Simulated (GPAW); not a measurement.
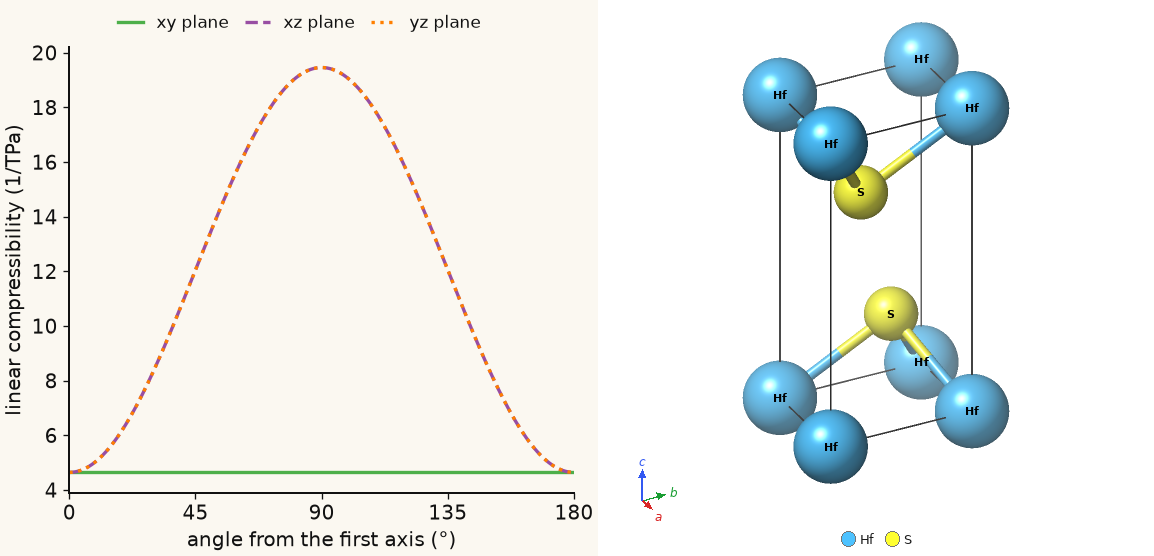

The picture above shows the linear compressibility under hydrostatic pressure as a function of direction in the xy, xz and yz planes for HfS₂, space group P-3m1 (No. 164). The cell is drawn beside the plot.

Structure:
```
CELL_PARAMETERS angstrom
3.60937 0.00000 0.00000
-1.80468 3.12580 0.00000
0.00000 0.00000 5.67628
ATOMIC_POSITIONS crystal
Hf 0.00000 0.00000 0.00000
S 0.33333 0.66667 0.25348
S 0.66667 0.33333 0.74652
```

How it was computed, with GPAW 26.7.0: PAW DFT in plane waves, on a grid or in atomic orbitals, no spin polarisation; elastic constants in Voigt order on the axes of the given cell. Level: OLYP with D3.

| setting | value |
| --- | --- |
| k mesh | 6×6×3 |
| occupations | Fermi–Dirac |
| smearing width | 0.05 eV |
| potentials | PAW data sets made by gpaw setup for the functional |
| wave cutoff | 600 eV |
| read at | relaxed cell |
| program settings | basis pw, grid held yes |

The cell shown is the relaxed one, at which the result was read.

How much does each axis shrink under pressure?

The linear compressibility is 4.64, 4.64 and 19.5 1/TPa along x, y and z.

The computed values:

Stiffness matrix C (GPa), Voigt order:
```csv
,xx,yy,zz,yz,xz,xy
xx,152.5,24.4,9.2,-5.8,0.0,0.0
yy,24.4,152.5,9.2,5.8,0.0,0.0
zz,9.2,9.2,47.0,0.0,0.0,0.0
yz,-5.8,5.8,0.0,16.5,0.0,0.0
xz,0.0,0.0,0.0,0.0,16.5,-5.8
xy,0.0,0.0,0.0,0.0,-5.8,64.0
```

Timing: the OLYP+D3 elastic-constant run behind this (3 atoms in its input) took 12 min of wall time on one thread of Arm Neoverse V1. The host was shared with other jobs.
